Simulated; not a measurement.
# Zn23InS24 (charge +1): field-gradient calculation (part 2 of 2)

Zn23InS24 (defect cell, 48 atoms in the cell, total charge +1); DFT, PBE, plane waves, PAW, no spin polarisation; cutoff 420 eV, 3×3×1 k-mesh, Fermi–Dirac smearing of 0.01 eV. The structure derives from an entry of the Crystallography Open Database.

## Output, continued
```
  atom  29  S  V_zz =    +0.662565   η = 0.0746   by run symmetry: allowed   C_q = -1.1118 MHz
            electrostatic potential = -1633.751567 V   contact ρ = 19764.934095 e/Å³
  atom  30  S  V_zz =    +0.662565   η = 0.0746   by run symmetry: allowed   C_q = -1.1118 MHz
            electrostatic potential = -1633.751567 V   contact ρ = 19764.934095 e/Å³
  atom  31  S  V_zz =    +0.803384   η = 0.0000   by run symmetry: allowed   C_q = -1.3481 MHz
            electrostatic potential = -1633.732019 V   contact ρ = 19764.940021 e/Å³
  atom  32  S  V_zz =    +0.662565   η = 0.0746   by run symmetry: allowed   C_q = -1.1118 MHz
            electrostatic potential = -1633.751567 V   contact ρ = 19764.934095 e/Å³
  atom  33  S  V_zz =    +3.948025   η = 0.0000   by run symmetry: allowed   C_q = -6.6251 MHz
            electrostatic potential = -1632.649723 V   contact ρ = 19765.164259 e/Å³
  atom  34  S  V_zz =    -0.793695   η = 0.5553   by run symmetry: allowed   C_q = +1.3319 MHz
            electrostatic potential = -1633.049670 V   contact ρ = 19765.035738 e/Å³
  atom  35  S  V_zz =    -0.793695   η = 0.5553   by run symmetry: allowed   C_q = +1.3319 MHz
            electrostatic potential = -1633.049670 V   contact ρ = 19765.035738 e/Å³
  atom  36  S  V_zz =    -0.793695   η = 0.5553   by run symmetry: allowed   C_q = +1.3319 MHz
            electrostatic potential = -1633.049670 V   contact ρ = 19765.035738 e/Å³
  atom  37  S  V_zz =    +0.059163   η = 0.3653   by run symmetry: allowed   C_q = -0.0993 MHz
            electrostatic potential = -1633.649560 V   contact ρ = 19764.961604 e/Å³
  atom  38  S  V_zz =    +0.059163   η = 0.3653   by run symmetry: allowed   C_q = -0.0993 MHz
            electrostatic potential = -1633.649560 V   contact ρ = 19764.961604 e/Å³
  atom  39  S  V_zz =    +0.059163   η = 0.3653   by run symmetry: allowed   C_q = -0.0993 MHz
            electrostatic potential = -1633.649560 V   contact ρ = 19764.961604 e/Å³
  atom  40  S  V_zz =    -0.011522   η = 0.0000   by run symmetry: allowed   C_q = +0.0193 MHz
            electrostatic potential = -1633.666758 V   contact ρ = 19764.955725 e/Å³
  atom  41  S  V_zz =    +1.430853   η = 0.0920   by run symmetry: allowed   C_q = -2.4011 MHz
            electrostatic potential = -1633.469330 V   contact ρ = 19764.981602 e/Å³
  atom  42  S  V_zz =    +1.430853   η = 0.0920   by run symmetry: allowed   C_q = -2.4011 MHz
            electrostatic potential = -1633.469330 V   contact ρ = 19764.981602 e/Å³
  atom  43  S  V_zz =    +1.430853   η = 0.0920   by run symmetry: allowed   C_q = -2.4011 MHz
            electrostatic potential = -1633.469330 V   contact ρ = 19764.981602 e/Å³
  atom  44  S  V_zz =    +0.890591   η = 0.0000   by run symmetry: allowed   C_q = -1.4945 MHz
            electrostatic potential = -1633.532721 V   contact ρ = 19764.951778 e/Å³
  atom  45  S  V_zz =    -0.305833   η = 0.0000   by run symmetry: allowed   C_q = +0.5132 MHz
            electrostatic potential = -1633.212393 V   contact ρ = 19765.011773 e/Å³
  atom  46  S  V_zz =    -0.659461   η = 0.3193   by run symmetry: allowed   C_q = +1.1066 MHz
            electrostatic potential = -1633.264400 V   contact ρ = 19765.008334 e/Å³
  atom  47  S  V_zz =    -0.659461   η = 0.3193   by run symmetry: allowed   C_q = +1.1066 MHz
            electrostatic potential = -1633.264400 V   contact ρ = 19765.008334 e/Å³
  atom  48  S  V_zz =    -0.659461   η = 0.3193   by run symmetry: allowed   C_q = +1.1066 MHz
            electrostatic potential = -1633.264400 V   contact ρ = 19765.008334 e/Å³
--- Band table (eV) ---
  k-point 0: bands = ["-9.1880", "-9.1880", "-9.1662", "-8.6535", "-8.6535", "-7.9603", "-7.0216", "-6.8526", "-6.6755", "-6.6738", ... 54 levels left out ..., "-0.2361", "-0.1614", "-0.1614", "-0.1345", "-0.0777", "-0.0777", "-0.0328", "-0.0247", "-0.0247", "-0.0224", "0.0081", "0.0081", "0.0132", "0.0202", "0.0311", "0.0311", "0.0346", "0.0541", "0.0541", "0.0568", "0.0568", "0.0632", "0.0924", "0.0924", "0.0932", "0.1004", "0.1004", "0.1183", "0.1183",
      "0.1351", "0.1578", "0.1578", "0.1890", "0.1943", "0.1943", "0.1959", "0.2047", "0.2047", "0.2229", "0.2229", "0.2265", "0.2666", "0.2666", "0.3119", "0.3669", "0.3673", "0.3673", "0.3863", "0.3863", "0.3877", "0.4183", "0.4183", "0.4322", "0.4344", "0.4344", "0.4631", "0.4809", "0.4809", "0.4948", "0.4948", "0.5135", "0.5279", "0.5279", "0.5344", "0.5383", "0.5383", "0.5416", "0.5416", "0.5491",
      "0.5810", "0.5864", "0.5864", "0.6230", "0.6546", "0.6546", "0.6939", "0.6971", "0.6971", "0.7230", "0.7230", "0.7295", "0.7670", "0.7813", "0.7813", "0.9692", "0.9692", "1.0680", "1.1755", "1.1755", "1.1972", "1.5116", "1.5212", "1.5212", "1.6266", "1.6266", "1.6762", "1.9621", "1.9878", "1.9878", "2.0483", "2.0928", "2.7264", "2.8844", "2.8844", "3.1691", "3.1691", "3.2781", "3.4160", "3.4202",
      "3.4202", "3.7792", "3.9296", "3.9296", "3.9719", "3.9719", "4.0656", "4.0736", "4.0736", "4.1004", "4.2047", "4.2047", "4.2224", "4.2818", "4.3417", "4.5323", "4.5323", "4.5860", "4.5971", "4.5971", "4.6416", "4.6507", "4.6507", "4.9048", "4.9048", "4.9119", "5.0683", "5.0732", "5.0732", "5.2228", "5.2228", "5.3869", "5.3869", "5.3884", "5.4742", "5.4742", "5.7223", "5.7223", "5.9656", "5.9656",
      "6.0435", "6.3155", "6.3155", "7.8694", "8.5792", "8.9616", "8.9646", "8.9646", "9.1501", "9.3604", "9.3897", "9.3897", "9.4442", "9.5461", "9.5461", "9.6114", "9.6444", "9.8335", "9.9610", "9.9610", "9.9913", "10.2243", "10.2243", "10.2425", "10.3505", "10.3505", "10.3635", "10.4108", "10.4866", "10.4866", "10.8226", "10.8226", "10.8340", "11.5054", "11.5854", "11.5854", "11.7725", "11.7725", "11.9542", "12.1635",
      "12.1849", "12.1849", "12.3401", "12.3679", "12.3679", "12.4069", "12.5458", "12.5458", "12.6910", "12.6910", "12.6987"]
  k-point 1: bands = ["-9.2021", "-9.1866", "-9.1599", "-8.6536", "-8.6533", "-7.8118", "-6.9885", "-6.8714", "-6.6919", "-6.6884", ... 54 levels left out ..., "-0.1947", "-0.1688", "-0.1538", "-0.1507", "-0.1288", "-0.1008", "-0.0843", "-0.0722", "-0.0620", "-0.0475", "-0.0474", "-0.0225", "-0.0225", "0.0223", "0.0265", "0.0308", "0.0328", "0.0442", "0.0557", "0.0561", "0.0766", "0.0869", "0.0883", "0.0993", "0.1137", "0.1168", "0.1221", "0.1222", "0.1370",
      "0.1454", "0.1680", "0.1730", "0.1745", "0.1944", "0.2017", "0.2050", "0.2163", "0.2219", "0.2280", "0.2317", "0.2366", "0.2492", "0.2765", "0.2984", "0.2995", "0.3307", "0.3400", "0.3452", "0.3541", "0.3657", "0.3715", "0.3911", "0.4087", "0.4203", "0.4375", "0.4478", "0.4530", "0.4643", "0.4817", "0.4830", "0.4981", "0.5010", "0.5012", "0.5075", "0.5151", "0.5251", "0.5337", "0.5736", "0.5774",
      "0.5863", "0.6019", "0.6368", "0.6428", "0.6552", "0.6582", "0.6767", "0.6992", "0.7015", "0.7569", "0.7944", "0.8526", "0.8825", "0.9055", "1.0363", "1.1508", "1.2238", "1.4116", "1.4173", "1.5354", "1.6751", "1.6911", "1.7304", "1.8221", "1.8224", "2.0653", "2.1502", "2.1621", "2.2683", "2.2695", "2.4207", "2.5243", "2.5398", "2.6720", "2.8693", "2.9418", "2.9754", "3.2232", "3.3990", "3.4117",
      "3.4484", "3.5135", "3.6270", "3.6413", "3.6786", "3.6875", "3.7090", "3.7835", "3.8034", "3.8306", "3.9106", "3.9738", "4.0116", "4.1031", "4.1039", "4.2151", "4.2906", "4.3164", "4.3870", "4.4643", "4.5019", "4.5083", "4.5161", "4.6241", "4.6343", "4.6628", "4.8238", "4.8493", "4.9259", "4.9269", "4.9405", "5.0992", "5.1167", "5.1403", "5.1429", "5.1514", "5.3262", "5.3870", "5.4132", "5.6081",
      "5.6733", "5.8617", "6.0734", "8.7993", "9.2026", "9.4926", "9.6307", "9.7747", "9.8746", "9.8834", "9.9471", "9.9679", "10.0532", "10.2527", "10.2697", "10.4702", "10.5032", "10.5133", "10.5248", "10.6155", "10.6435", "10.7260", "10.7614", "10.7753", "10.7825", "10.8149", "11.0850", "11.1400", "11.1874", "11.2091", "11.3463", "11.3564", "11.4672", "11.5631", "11.5691", "11.6610", "11.6660", "11.7120", "11.8779", "12.0165",
      "12.0448", "12.1693", "12.1708", "12.2088", "12.3140", "12.3176", "12.4776", "12.5359", "12.5804", "12.5875", "12.6953"]
  k-point 2: bands = ["-9.2079", "-9.1856", "-9.1580", "-8.6535", "-8.6534", "-7.7098", "-7.0071", "-6.9518", "-6.7050", "-6.5707", ... 54 levels left out ..., "-0.2147", "-0.1806", "-0.1681", "-0.1437", "-0.1140", "-0.1098", "-0.0990", "-0.0875", "-0.0764", "-0.0730", "-0.0352", "-0.0201", "-0.0076", "0.0007", "0.0049", "0.0296", "0.0464", "0.0571", "0.0656", "0.0868", "0.0913", "0.0947", "0.1040", "0.1081", "0.1084", "0.1241", "0.1288", "0.1291", "0.1360",
      "0.1541", "0.1587", "0.1596", "0.1672", "0.1742", "0.1828", "0.1916", "0.1961", "0.2229", "0.2343", "0.2419", "0.2512", "0.2555", "0.2579", "0.2605", "0.2619", "0.3179", "0.3210", "0.3257", "0.3355", "0.3551", "0.3967", "0.4234", "0.4250", "0.4338", "0.4479", "0.4526", "0.4585", "0.4603", "0.4719", "0.4780", "0.4884", "0.4933", "0.4939", "0.5137", "0.5209", "0.5261", "0.5831", "0.5862", "0.5945",
      "0.5991", "0.6090", "0.6222", "0.6236", "0.6546", "0.6578", "0.6631", "0.7232", "0.7282", "0.7307", "0.8346", "0.8999", "1.0037", "1.0191", "1.1539", "1.1772", "1.2241", "1.6007", "1.6722", "1.7045", "1.8265", "1.9139", "1.9271", "1.9405", "1.9798", "2.0005", "2.1013", "2.4756", "2.5301", "2.5413", "2.6658", "2.7788", "2.8382", "2.8528", "2.8693", "2.9198", "2.9489", "2.9898", "3.1509", "3.2101",
      "3.3113", "3.4073", "3.4372", "3.4685", "3.5031", "3.5214", "3.5728", "3.6006", "3.6549", "3.7336", "3.7849", "3.7964", "3.8365", "3.8513", "3.8635", "4.0996", "4.1971", "4.2417", "4.3179", "4.4335", "4.4403", "4.4452", "4.5013", "4.5601", "4.5703", "4.6151", "4.7121", "4.7401", "4.7734", "4.7847", "4.8165", "4.9078", "4.9108", "4.9205", "5.0043", "5.0432", "5.0708", "5.3162", "5.3327", "5.3402",
      "5.6242", "5.6376", "5.6419", "9.4506", "9.9662", "9.9858", "10.0644", "10.1363", "10.1985", "10.2980", "10.3007", "10.4212", "10.4936", "10.5707", "10.6277", "10.6285", "10.6303", "10.8301", "11.0545", "11.1519", "11.1598", "11.1854", "11.2136", "11.2538", "11.3040", "11.3526", "11.3533", "11.3572", "11.3834", "11.5183", "11.5858", "11.6034", "11.6355", "11.6520", "11.7350", "11.7411", "11.7427", "11.8186", "11.8427", "11.8619",
      "11.8925", "11.9854", "12.0671", "12.0751", "12.0969", "12.3503", "12.3526", "12.3546", "12.5033", "12.6101", "12.7012"]
--- Löwdin populations: 48 sites ---
  site symbol       q [e]
     0     Zn     10.7149
     1     Zn     10.7149
     2     Zn     10.7164
     3     Zn     10.7149
     4     Zn     10.7141
     5     Zn     10.7141
     6     Zn     10.7130
     7     Zn     10.7141
     8     In     12.4995
     9     Zn     10.7098
    10     Zn     10.7098
    11     Zn     10.7098
    12     Zn     10.7127
    13     Zn     10.7127
    14     Zn     10.7127
    15     Zn     10.7128
    16     Zn     10.7128
    17     Zn     10.7128
    18     Zn     10.7128
    19     Zn     10.7164
    20     Zn     10.7147
    21     Zn     10.7152
    22     Zn     10.7152
    23     Zn     10.7152
    24      S      6.7868
    25      S      6.7868
    26      S      7.0701
    27      S      6.7868
    28      S      7.0742
    29      S      7.0742
    30      S      7.0731
    31      S      7.0742
    32      S      6.7769
    33      S      7.0674
    34      S      7.0674
    35      S      7.0674
    36      S      7.0709
    37      S      7.0709
    38      S      7.0709
    39      S      7.0717
    40      S      7.0700
    41      S      7.0700
    42      S      7.0700
    43      S      7.0740
    44      S      7.0648
    45      S      7.0723
    46      S      7.0723
    47      S      7.0723
  spilling = 0.010494 (of n_electrons = 432.000000)
```

## File populations.tsv
```
# site	symbol	l	j	q
# orbitals = lowdin
# n_electrons = 432.000000
# spilling = 0.010494
0	Zn	0_4S	-	0.740849
0	Zn	2_3D	-	9.974051
1	Zn	0_4S	-	0.740849
1	Zn	2_3D	-	9.974051
2	Zn	0_4S	-	0.742110
2	Zn	2_3D	-	9.974263
3	Zn	0_4S	-	0.740849
3	Zn	2_3D	-	9.974051
4	Zn	0_4S	-	0.739543
4	Zn	2_3D	-	9.974552
5	Zn	0_4S	-	0.739543
5	Zn	2_3D	-	9.974552
6	Zn	0_4S	-	0.738588
6	Zn	2_3D	-	9.974431
7	Zn	0_4S	-	0.739543
7	Zn	2_3D	-	9.974552
8	In	0_5S	-	0.891836
8	In	1_5P	-	1.631076
8	In	2_4D	-	9.976582
9	Zn	0_4S	-	0.736518
9	Zn	2_3D	-	9.973270
10	Zn	0_4S	-	0.736518
10	Zn	2_3D	-	9.973270
11	Zn	0_4S	-	0.736518
11	Zn	2_3D	-	9.973270
12	Zn	0_4S	-	0.738346
12	Zn	2_3D	-	9.974399
13	Zn	0_4S	-	0.738346
13	Zn	2_3D	-	9.974399
14	Zn	0_4S	-	0.738346
14	Zn	2_3D	-	9.974399
15	Zn	0_4S	-	0.738379
15	Zn	2_3D	-	9.974418
16	Zn	0_4S	-	0.739294
16	Zn	2_3D	-	9.973473
17	Zn	0_4S	-	0.739294
17	Zn	2_3D	-	9.973473
18	Zn	0_4S	-	0.739294
18	Zn	2_3D	-	9.973473
19	Zn	0_4S	-	0.742085
19	Zn	2_3D	-	9.974300
20	Zn	0_4S	-	0.740435
20	Zn	2_3D	-	9.974231
21	Zn	0_4S	-	0.740840
21	Zn	2_3D	-	9.974335
22	Zn	0_4S	-	0.740840
22	Zn	2_3D	-	9.974335
23	Zn	0_4S	-	0.740840
23	Zn	2_3D	-	9.974335
24	S	0_3S	-	1.738906
24	S	1_3P	-	5.047893
25	S	0_3S	-	1.738906
25	S	1_3P	-	5.047893
26	S	0_3S	-	1.851949
26	S	1_3P	-	5.218161
27	S	0_3S	-	1.738906
27	S	1_3P	-	5.047893
28	S	0_3S	-	1.852163
28	S	1_3P	-	5.222064
29	S	0_3S	-	1.852163
29	S	1_3P	-	5.222064
30	S	0_3S	-	1.852114
30	S	1_3P	-	5.220939
31	S	0_3S	-	1.852163
31	S	1_3P	-	5.222064
32	S	0_3S	-	1.741347
32	S	1_3P	-	5.035583
33	S	0_3S	-	1.852040
33	S	1_3P	-	5.215328
34	S	0_3S	-	1.852040
34	S	1_3P	-	5.215328
35	S	0_3S	-	1.852040
35	S	1_3P	-	5.215328
36	S	0_3S	-	1.852105
36	S	1_3P	-	5.218745
37	S	0_3S	-	1.852105
37	S	1_3P	-	5.218745
38	S	0_3S	-	1.852105
38	S	1_3P	-	5.218745
39	S	0_3S	-	1.852119
39	S	1_3P	-	5.219544
40	S	0_3S	-	1.851984
40	S	1_3P	-	5.218065
41	S	0_3S	-	1.851984
41	S	1_3P	-	5.218065
42	S	0_3S	-	1.851984
42	S	1_3P	-	5.218065
43	S	0_3S	-	1.852168
43	S	1_3P	-	5.221876
44	S	0_3S	-	1.849915
44	S	1_3P	-	5.214903
45	S	0_3S	-	1.852466
45	S	1_3P	-	5.219876
46	S	0_3S	-	1.852466
46	S	1_3P	-	5.219876
47	S	0_3S	-	1.852466
47	S	1_3P	-	5.219876
```

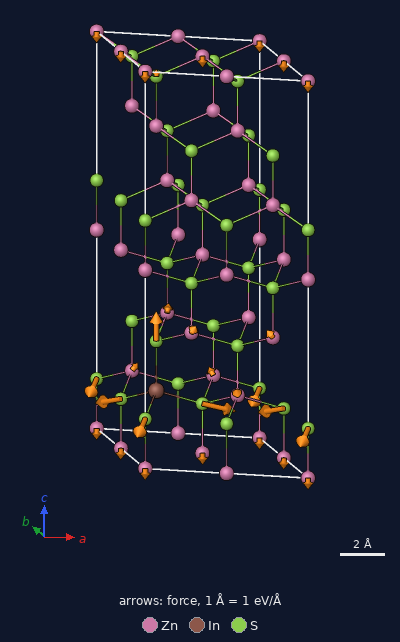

Forces on the atoms as orange arrows (ball-and-stick view of the cell of the calculation, seen slightly off an axis); the smallest are left out. The largest act on S25, S26, S28 (1.72 eV/Å); S33 (1.45 eV/Å); Zn1, Zn2, Zn4 (0.57 eV/Å). Atoms are counted from 1 in the order of the input and aren't labelled in the picture. The geometry is not a stationary point of this energy.

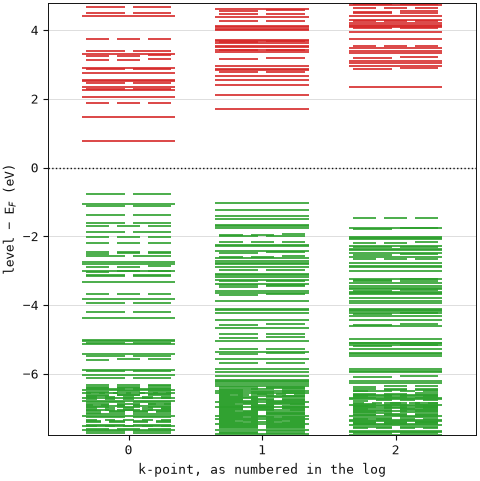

Kohn–Sham levels near the Fermi level (dotted) at the few k-points that the log prints; levels within 0.02 eV of each other stand side by side. Among these points the highest filled and lowest empty levels are 1.55 eV apart, which is the gap on the mesh.

## Summary

```tsv
quantity	value
outcome	converged
electrons treated	432
free energy	−103629.8112 eV
Fermi energy	7.096 eV
gap on the k-point mesh	1.55 eV
pressure	3.33 GPa
field gradient V_zz (10²¹ V/m²)	Zn 1.75, Zn 1.75, Zn 0.68, Zn 1.75, Zn −0.51, Zn −0.51, Zn −0.59, Zn −0.51 (the first 8 of 48 sites)
largest force (length of the vector)	1.719 eV/Å
wall time	3 min
peak memory	1.9 GiB
```

Settings chosen away from the usual ones: basis.xc_grid = 1, scf.mixing.preconditioner = "kerker". The program warns: the field gradients leave out spin–orbit coupling.

Hardware: one thread of Intel Xeon Platinum 8259CL (Skylake/Cascade Lake). The host was shared, and the program was a development build.
